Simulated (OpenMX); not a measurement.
# A series of single points on Rh

System: Rh (Fm-3m, 1 atom in the cell).
Method: Kohn-Sham DFT of a periodic cell, PBE, OpenMX 2013 PBE set, no spin polarisation (OpenMX 3.8.5).

The 7 runs differ only in the geometry, by an even scaling of the cell at fixed fractional positions. The structure derives from an entry of the Crystallography Open Database.

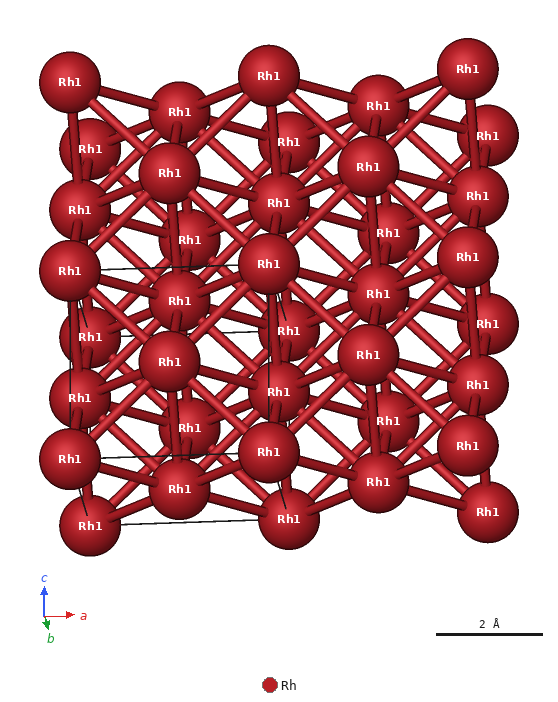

Figure 1. The structure of run 4 (ball-and-stick view of the cell 4 times as large as that of the calculation, set on its symmetry axes, repeated 2 × 1 × 2, seen at an oblique angle; atoms are numbered from 1 in the order of the input).

**Input of run 4**
```
System.CurrrentDirectory             ./
System.Name                          Rh
DATA.PATH                            ./DFT_DATA13
level.of.stdout                      1
level.of.fileout                     0
Species.Number                       1
<Definition.of.Atomic.Species
  Rh  Rh7.0-s3p2d2           Rh_PBE13
Definition.of.Atomic.Species>

Atoms.Number                         1
Atoms.SpeciesAndCoordinates.Unit     FRAC
<Atoms.SpeciesAndCoordinates
    1  Rh    0.0000000000    0.0000000000    0.0000000000   7.500  7.500
Atoms.SpeciesAndCoordinates>

Atoms.UnitVectors.Unit               Ang
<Atoms.UnitVectors
     0.0000000000    1.8978500000    1.8978500000
     1.8978500000    0.0000000000    1.8978500000
     1.8978500000    1.8978500000    0.0000000000
Atoms.UnitVectors>

scf.XcType                           GGA-PBE
scf.SpinPolarization                 off
scf.ElectronicTemperature            580.226
scf.energycutoff                     400.0
scf.maxIter                          100
scf.EigenvalueSolver                 band
scf.Kgrid                            13 13 13
scf.Mixing.Type                      rmm-diisk
scf.Init.Mixing.Weight               0.05
scf.Min.Mixing.Weight                0.001
scf.Max.Mixing.Weight                0.3
scf.Mixing.History                   25
scf.Mixing.StartPulay                8
scf.criterion                        1.0e-8
scf.stress.tensor                    on
MD.Type                              nomd
```

Command:
```bash
openmx Rh.dat -nt 1 > Rh.std
```

Lattice vectors (Å) and fractional positions of run 4:
```
   0.000000    1.897850    1.897850
   1.897850    0.000000    1.897850
   1.897850    1.897850    0.000000
Rh  0.000000  0.000000  0.000000
```

Run 5 has the same physical settings and fractional positions; its lattice vectors (Å) are:
```
   0.000000    1.910419    1.910419
   1.910419    0.000000    1.910419
   1.910419    1.910419    0.000000
```

**Results, with one run withheld**

| run | volume per atom (Å³) | free energy per atom, from the lowest run given (meV) |
| --- | --- | --- |
| 1 | 12.851 | 166.48 |
| 2 | 13.125 | 106.94 |
| 3 | 13.398 | 62.16 |
| 4 | 13.671 | 30.59 |
| 5 | 13.945 | ? |
| 6 | 14.218 | 0.60 |
| 7 | 14.492 | 0.00 |

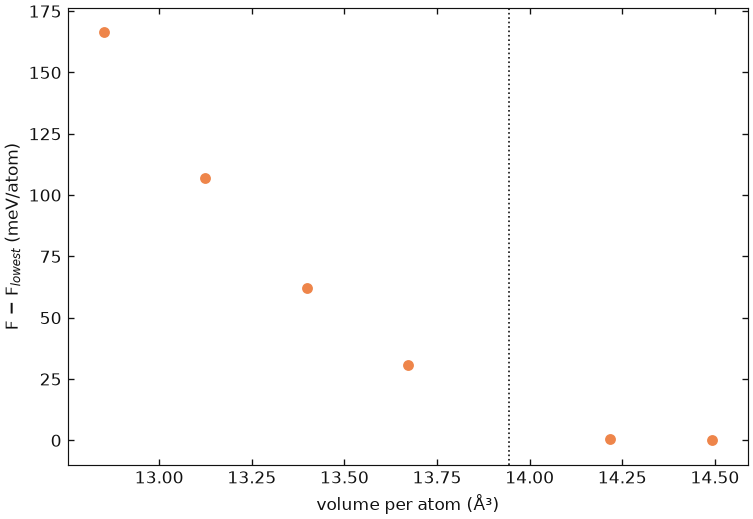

Figure 2. Free energy per atom of the runs given; the dotted line marks run 5.

Estimate the energy of run 5 from the others.

A cubic polynomial in V^(−2/3) (the Birch–Murnaghan form), fitted to the 6 runs given, misses them by at most 0.06 meV per atom. With x = V^(−2/3) − 0.17546 Å⁻², it reads F = 36.981 + 12121 x + 9.923e+05 x² + 3.2194e+06 x³ (meV per atom). At run 5 it gives 10.39 meV per atom, and the run itself gives 10.53. The fit has its minimum at 14.373 Å³ per atom, where V d²F/dV² gives 264 GPa: the bulk modulus at this level, since symmetry fixes the shape and the positions.

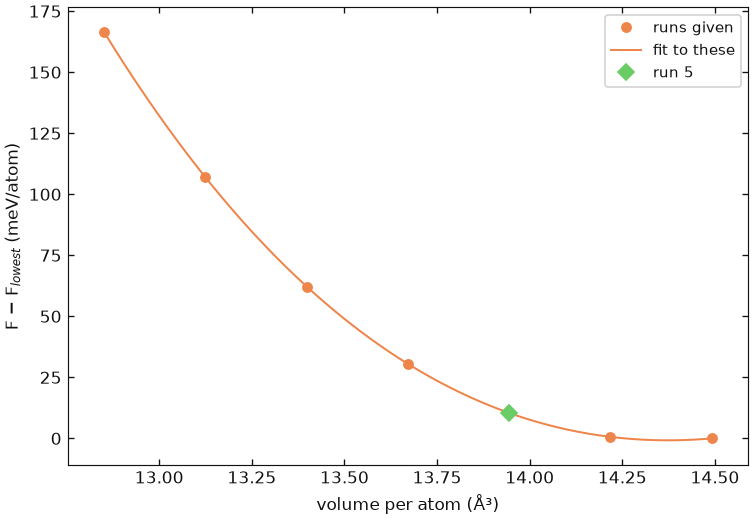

Figure 3. The fit and the withheld run.

**Some lines of the output (run 5)**
```
[...]
  Cell_Volume =     94.104919454697 (Bohr^3)
        Total energy (Hartree) at MD = 1
   kloop=0
   kloop=1
   kloop=1098
```

Notes: With a small basis of atomic orbitals these values can differ much from converged plane-wave results.

Cost: 7 timed runs behind this (PBE single point) took 69 to 78 s of wall time each (median 74 s), on one thread of Arm Neoverse V1. The hosts were shared with other jobs, which can slow a run.
